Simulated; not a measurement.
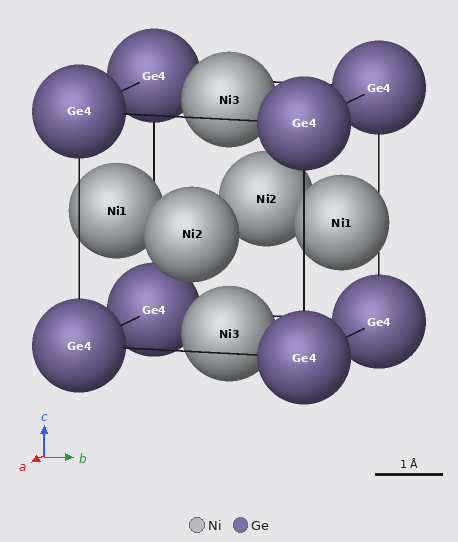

The input geometry (spheres-only view of the cell of the calculation, seen slightly off an axis; atoms are numbered from 1 in the order of the input).

## Optical-spectrum calculation of Ni3Ge

The run: optical-spectrum calculation of Ni3Ge (Pm-3m, 4 atoms in the cell). Method and program: DFT PBE, scalar-relativistic, plane waves, PAW, no spin polarisation.

The structure derives from a Materials Project entry. It belongs to a series of runs on one base structure; here: independent-particle dielectric function. Figures and captions count atoms from 1; the log counts them from 0 in places.

## Output
```
Warning: checkpoint.read: basis.xc_grid differs: saved 2, current 1 (points along each axis for each point of the dense box; where the key is left out runs that use forces, runs that use the stress, dielectric runs by a finite field, finite-displacement phonons, runs of phonons.displacement_patterns under a GGA or a meta-GGA, phonons by method: dfpt, dielectric runs by the response, runs on support functions, runs on PAW files under a meta-GGA or a hybrid on one, runs at kind: all_electron or under a hybrid on a GGA, runs under a text's formulas of a gradient, and runs on PAW files that evaluate rPW86 or Becke's exchange or LYP's correlation can take a finer level, which can go by the root key accuracy; a number is taken as typed: the saved number, typed, holds this deck to the state's level, where the deck is accepted there); the SCF iterates at this deck's level from the saved density; a trajectory continued from that state goes on on another energy surface; basis.xc_grid: 2, typed and accepted, keeps it on the saved one
scf.n_extra_bands = 16 over 34 filled bands (N_el = 68.0): the run solves 50 bands
Engine: dft, x86_64-unknown-linux-gnu
Pseudopotentials: kind: paw
Pseudopotential: Ni, paw, valence charge 18, recommended cutoff 420 eV (normal), Ni.paw
Pseudopotential: Ge, paw, valence charge 14, recommended cutoff 420 eV (normal), Ge.paw
Functional definition: PBE
  parameter kappa = 0.804
  parameter beta = 0.06672455060314922
  exchange = pbe_x(kappa = kappa, mu = beta*pi^2/3)
  correlation = pbe_c(beta = beta)
Crystal: 4 atoms, lattice volume = 45.899 Å³
Basis set: ecut = 420 eV, 895 PW (Γ)
Bands: 50, of which v1, the nominal top of the filled ones, is band 34 counted from 1 (33 counted from 0)
Symmetry: 48 space group operations
Space group: Pm-3m (ITA 221), of the structure as read, at distance tolerance 3.6e-5 Å
k-points: 84 of 1728
Non-local potential: Ni, projectors of the file, l = 0: 3, l = 1: 2, l = 2: 3, l = 3: 1
Non-local potential: Ge, projectors of the file, l = 0: 2, l = 1: 2, l = 2: 3, l = 3: 1
PAW form: soft (Blöchl's): semilocal exchange-correlation on the pseudo side does not see the compensation charge
PAW one-centre angular grid: Ni, 590 points (default); XC on 64 Gauss nodes
PAW one-centre angular grid: Ge, 590 points (default); XC on 64 Gauss nodes
Initial density: read from a saved state, or passed on in memory by an earlier SCF of this step, an earlier step, the calling program or the single point that the run made first
Initial wavefunctions: pseudopotential atomic-orbital guess
Functional: x = pbe(κ = 0.804, μ = 0.2195149727645171), c = pbe(β = 0.06672455060314922)
iter 1 solved again at ethr=3.13e-8 eV; its pass at ethr=3.10e-3 eV (dr2=2.13e-5 eV) is discarded
SCF iter   1: F=—  HF=-21815.366811 eV  |F-HF|=—  |Δ(HF+E_count)|=         —  Δρ=4.06e-7  dr2=2.72e-11  ethr=3.13e-8  ⟨swp⟩=3.2  Hψ=27268  notcnv=0
eigensolver tolerance schedule: the retry pair's looser diagonalisation over-reported the residual by 781973.21 of it (diagonalisation noise at an unbounded share of the residual, at the tolerance the schedule requests for it); recorded, not acted on — ethr = c·dr2/N_el stays at c = 1.0e-1
preconditioner: auto → Kerker (q_TF=auto, 2.913 Å⁻¹)  [metal: Δε(μ)=0.064 eV  Ē_g=19.150 eV  σ=0.150 eV  W_gap=0.11  n_scr=18 (ndim 8)  ℏωp=36.4 eV  f_vac=0.000  D(μ)=2.26/eV (n_scr^D=18)]
SCF iter   2: F=—  HF=-21815.366808 eV  |F-HF|=—  |Δ(HF+E_count)|=   3.06e-6  Δρ=4.36e-7  dr2=5.76e-11  ethr=1.00e-12  ⟨swp⟩=3.2  Hψ=8789  notcnv=0
SCF iter   3: F=—  HF=-21815.366808 eV  |F-HF|=—  |Δ(HF+E_count)|=  3.64e-12  Δρ=2.59e-7  dr2=2.31e-11  ethr=1.00e-12  ⟨swp⟩=1.0  Hψ=4195  notcnv=0
iter 4 did not close the SCF: its close was put off for the readings that it lacked (scf_convergence_deferred on its scf_iter line)
SCF iter   4: F=-21815.366808 eV  HF=-21815.366808 eV  |F-HF|=7.28e-12  |Δ(HF+E_count)|=  3.64e-12  Δρ=1.21e-7  dr2=3.08e-12  ethr=1.00e-12  ⟨swp⟩=1.0  Hψ=4195  notcnv=0
iter 5 did not close the SCF: its close was put off for the readings that it lacked (scf_convergence_deferred on its scf_iter line)
SCF iter   5: F=-21815.366808 eV  HF=-21815.366808 eV  |F-HF|=7.28e-12  |Δ(HF+E_count)|=  7.28e-12  Δρ=7.01e-8  dr2=1.07e-12  ethr=1.00e-12  ⟨swp⟩=1.0  Hψ=4195  notcnv=0
iter 6 did not close the SCF: its close was put off for the readings that it lacked (scf_convergence_deferred on its scf_iter line)
SCF iter   6: F=-21815.366808 eV  HF=-21815.366808 eV  |F-HF|=7.28e-12  |Δ(HF+E_count)|=    0.00e0  Δρ=3.29e-8  dr2=2.38e-13  ethr=1.00e-12  ⟨swp⟩=1.0  Hψ=4195  notcnv=0
iter 7 did not close the SCF: its close was put off for the readings that it lacked (scf_convergence_deferred on its scf_iter line)
SCF iter   7: F=-21815.366808 eV  HF=-21815.366808 eV  |F-HF|=0.00e0  |Δ(HF+E_count)|=    0.00e0  Δρ=1.49e-8  dr2=4.69e-14  ethr=1.00e-12  ⟨swp⟩=1.0  Hψ=4195  notcnv=0
SCF iter   8: F=-21815.366808 eV  HF=-21815.366808 eV  |F-HF|=3.64e-12  |Δ(HF+E_count)|=  3.64e-12  Δρ=5.44e-9  dr2=5.96e-15  ethr=1.00e-12  ⟨swp⟩=1.8  Hψ=9442  notcnv=0
SCF 1 converged in 8 iterations: F = -21815.366808 eV  dr2 = 5.96e-15
  greatest PAW one-centre occupation: 1.001 electrons in one spin orbital (limit 2), on the Ni atom at site 1 (counted from 0), in its partial waves of l = 1
```

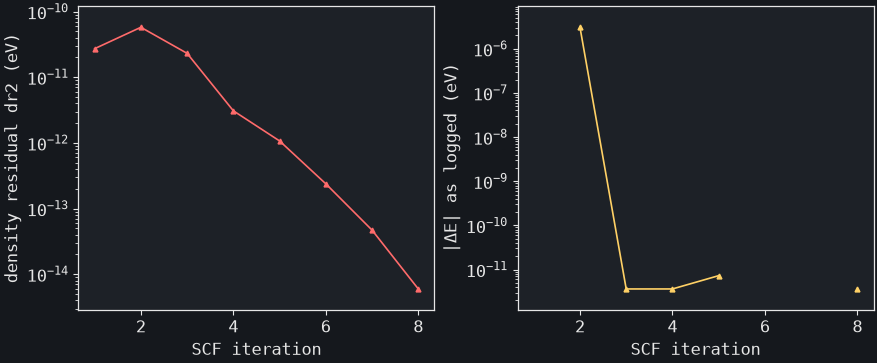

Convergence of the self-consistent field: density residual dr2 and size of the energy change against the SCF iteration. The residual comes down, with one marked jump up, by a factor of about 2, at step 2.

```
NSCF: frozen V_eff on 286 k-points
Optics k sum: 0 of 286 k-points
Optics k sum: 15 of 286 k-points
Optics k sum: 29 of 286 k-points
Optics k sum: 43 of 286 k-points
Optics k sum: 58 of 286 k-points
Optics k sum: 72 of 286 k-points
Optics k sum: 86 of 286 k-points
Optics k sum: 101 of 286 k-points
Optics k sum: 115 of 286 k-points
Optics k sum: 129 of 286 k-points
Optics k sum: 143 of 286 k-points
Optics k sum: 158 of 286 k-points
Optics k sum: 172 of 286 k-points
Optics k sum: 186 of 286 k-points
Optics k sum: 201 of 286 k-points
Optics k sum: 215 of 286 k-points
Optics k sum: 229 of 286 k-points
Optics k sum: 244 of 286 k-points
Optics k sum: 258 of 286 k-points
Optics k sum: 272 of 286 k-points
Optics k sum: 286 of 286 k-points
Optics k sum: 0 of 286 k-points
Optics k sum: 15 of 286 k-points
Optics k sum: 29 of 286 k-points
Optics k sum: 43 of 286 k-points
Optics k sum: 58 of 286 k-points
Optics k sum: 72 of 286 k-points
Optics k sum: 86 of 286 k-points
Optics k sum: 101 of 286 k-points
Optics k sum: 115 of 286 k-points
Optics k sum: 129 of 286 k-points
Optics k sum: 143 of 286 k-points
Optics k sum: 158 of 286 k-points
Optics k sum: 172 of 286 k-points
Optics k sum: 186 of 286 k-points
Optics k sum: 201 of 286 k-points
Optics k sum: 215 of 286 k-points
Optics k sum: 229 of 286 k-points
Optics k sum: 244 of 286 k-points
Optics k sum: 258 of 286 k-points
Optics k sum: 272 of 286 k-points
Optics k sum: 286 of 286 k-points
SCF converged after 8 iterations
Free energy (F): -21815.366808 eV
Harris-Foulkes:  -21815.366808 eV  (|F-HF|=3.64e-12)
Internal energy: -21815.180474 eV  (E = F + TS)
E sigma→0 (E₀):  -21815.273641 eV
Entropy (-TS):   -0.186334 eV (-46.583 meV/atom)
Fermi energy:    17.871666 eV
--- Per-component energies (eV) ---
  E_band       = -890.382110
  E_kinetic    = 964.599780
  E_local      = -12414.788039  (includes V_loc(G=0)·N_el)
  E_nonlocal   = 2333.734850
  E_hartree    = 5262.655057
  E_xc         = -331.349236
  E_vxc        = -394.708581  (∫ρ·V_xc dr)
  E_paw        = -6917.755952  (= ΣΔE_a)
  E_vpaw       = -1904.531946  (= ΣTr[D̂ρ^β])
  E_aug_tail   = 0.001721  (compensation charges beyond the density's cutoff)
  E_ewald      = -10712.278655
  E_smearing   = -0.186334  (= −TS)
  E_closure    = 0.000000  (closes the sum)
  Σ components = -21815.366808   (vs F -21815.366808, Δ=0.00e0)
--- Band table (eV; the first three rows and the last of 84) ---
  k-point 0: bands = ["-85.2690", "-85.2420", "-85.2420", "-45.7340", "-45.7340", "-45.7340", "-45.6903", "-45.6903", "-45.6903", "-45.5544", "-45.5544", "-45.5544", "-6.8674", "-6.8674", "-6.8551", "-6.8551", "-6.8551", "5.5409", "13.1108", "14.1651", "14.1651", "14.5625", "14.5625", "14.5625", "16.3946", "16.3946", "16.3946", "16.8492", "16.8492", "16.8492", "17.1956", "17.1956", "17.4919", "17.7904", "17.7904", "17.7904", "21.3556", "24.3857", "24.3857", "27.9882", "27.9882", "27.9882", "30.9530", "30.9530", "30.9530", "33.5398", "33.5398", "33.5398", "34.8823", "38.3725"]
  k-point 1: bands = ["-85.2686", "-85.2424", "-85.2420", "-45.7330", "-45.7330", "-45.7326", "-45.6906", "-45.6906", "-45.6904", "-45.5559", "-45.5551", "-45.5551", "-6.8671", "-6.8659", "-6.8551", "-6.8551", "-6.8550", "5.6168", "13.1168", "14.0223", "14.2171", "14.5490", "14.5490", "14.5810", "16.1715", "16.1715", "16.3733", "16.5731", "17.0077", "17.0077", "17.1956", "17.2038", "17.4606", "17.7905", "17.9364", "17.9364", "21.6095", "24.3864", "24.6672", "27.7423", "27.8146", "27.8146", "30.5728", "30.5728", "30.6018", "33.5482", "34.3334", "34.3334", "35.2127", "38.5473"]
  k-point 2: bands = ["-85.2674", "-85.2436", "-85.2420", "-45.7301", "-45.7301", "-45.7288", "-45.6916", "-45.6916", "-45.6906", "-45.5603", "-45.5570", "-45.5570", "-6.8665", "-6.8618", "-6.8552", "-6.8552", "-6.8548", "5.8408", "12.9696", "13.7205", "14.3677", "14.5028", "14.5028", "14.6340", "15.8999", "15.8999", "16.1785", "16.3127", "17.0472", "17.0472", "17.1307", "17.1914", "17.3713", "17.7907", "18.4245", "18.4245", "21.9878", "24.3887", "25.4897", "27.1536", "27.1536", "27.2957", "29.7998", "30.3524", "30.3524", "33.5731", "35.9124", "35.9124", "35.9209", "38.5000"]
  k-point 83: bands = ["-85.2509", "-85.2509", "-85.2509", "-45.7542", "-45.7542", "-45.7542", "-45.6858", "-45.6472", "-45.6472", "-45.6472", "-45.5278", "-45.5278", "-6.8662", "-6.8662", "-6.8662", "-6.8341", "-6.8341", "8.9808", "13.8562", "13.8562", "13.8562", "14.0957", "14.0957", "14.0957", "15.7154", "15.7154", "15.7154", "16.4899", "16.4899", "16.4899", "16.6693", "16.6693", "17.2851", "17.5724", "17.5724", "17.5724", "18.3338", "21.7634", "21.7634", "21.7634", "34.5387", "34.5387", "34.5387", "37.9783", "37.9783", "38.0521", "38.0521", "38.0521", "38.4670", "40.0719"]
```

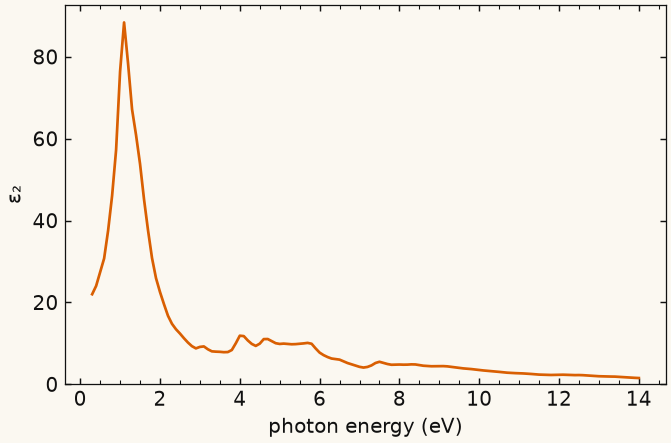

Imaginary part of the dielectric function from interband transitions of independent particles (the three axes agree). Its largest value, about 88, is at 1.1 eV.

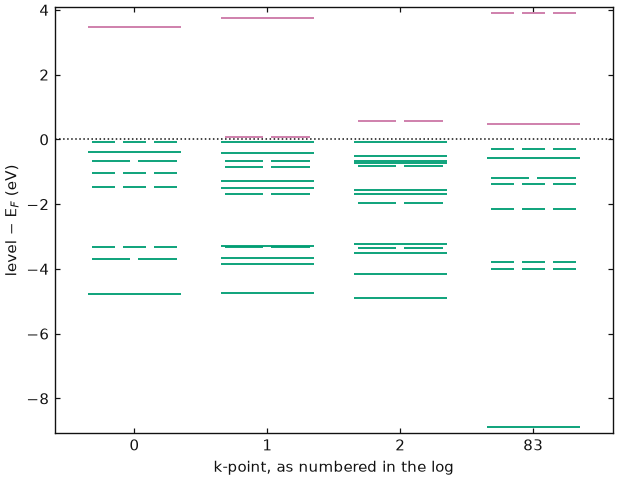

Kohn–Sham levels near the Fermi level (dotted) at the few k-points that the log prints; levels within 0.02 eV of each other stand side by side. The system is metallic on the full mesh.

This output came from the following input.

## Input file
```yaml
crystal:
  lattice:
    - [3.58043266, 0.0, 0.0]
    - [0.0, 3.58043266, 0.0]
    - [0.0, 0.0, 3.58043266]
  atoms:
    - { symbol: Ni, position: [0.5, 0.0, 0.5] }
    - { symbol: Ni, position: [0.0, 0.5, 0.5] }
    - { symbol: Ni, position: [0.5, 0.5, 0.0] }
    - { symbol: Ge, position: [0.0, 0.0, 0.0] }
basis:
  ecutwfc: 420
kpoints:
  mp_grid: { grid: [12, 12, 12] }
hamiltonian:
  xc: pbe
scf:
  occupations: { method: fermi_dirac, width: 0.15 }
  n_extra_bands: 16
output:
  eigenvalues: true
  optics: { e_range: [0, 14], sigma: 0.1, nscf_kmesh: { grid: [20, 20, 20] } }
checkpoint:
  read: start.run
  write: ck
  compress: false
  write_wavefunctions: false
  write_every: 100000
```

Run as:
```bash
dft run input.yaml --threads 2 --pin off --max-ram 7168MiB --backend cpu --events-out ev --progress --plain --runs-dir out
```

## Summary

- outcome: converged
- space group (tolerance 0.01 Å): Pm-3m (221)
- electrons treated: 68
- free energy: −21815.3668 eV
- Fermi energy: 17.872 eV
- gap on the k-point mesh: none (metallic)
- hardware: 2 threads of AMD EPYC (Zen 3), 189 GiB of memory available, shared host
- wall time: 2.4 min (CPU time 4.8 min)
- peak memory: 2.7 GiB

Results are sensitive to the k-point mesh. Warnings of the run: the optical spectrum is taken on partly filled bands. The run has no spin polarisation, so a magnetic state may lie lower.
